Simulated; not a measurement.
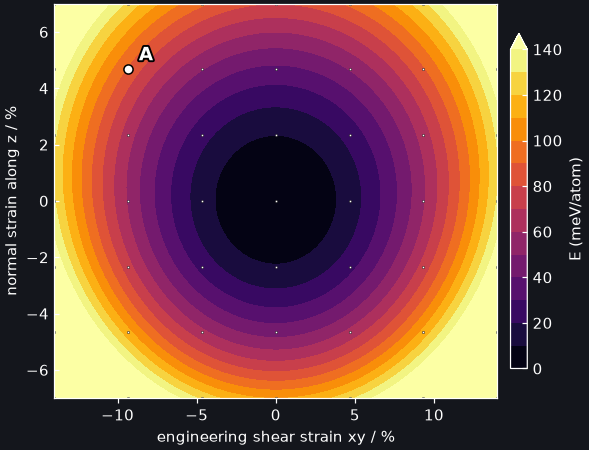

Ta2N (P-3m1, No. 164; 3 atoms in the cell). The energy is mapped over two homogeneous strains (x along [1 0 0], y along [1 2 0], z along [0 0 1] of the conventional cell). The first coordinate is: engineering shear strain xy; the second: normal strain along z. Nothing is relaxed (fractional coordinates fixed). The scan uses a 7 × 7 grid; 28 points were computed and 21 follow by symmetry. Points are written as (first, second). Energies are in meV/atom, from the lowest grid point. Theory: DFT LDA, scalar-relativistic, plane waves, PAW. Settings: cutoff 520 eV, k-mesh 15×15×8 in the order of the run's cell vectors, gaussian smearing 0.15 eV, no spin polarisation.

The picture shows filled contours, dots at the grid points, one colour for all values above the top of the scale, the point A. Between grid points the surface is interpolated.

Question: Is A at rest? If not, where is it pushed?

Answer: A, at (−9.3 %, 4.67 %), is not a stationary point. The computed force is 11 meV/atom for each 1 % towards larger values of engineering shear strain xy and 14 meV/atom for each 1 % towards smaller values of normal strain along z.

PAW datasets: the set soft_1.

Time and hardware: the run behind this (3 atoms in its input) needed 17 min of wall time on 2 threads of Arm Neoverse N1. Launch command: `dft run input.yaml --threads 2 --pin off --max-ram 4096MiB --backend cpu --events-out ev --progress --plain --runs-dir out`. The host was shared, and the program was a development build.
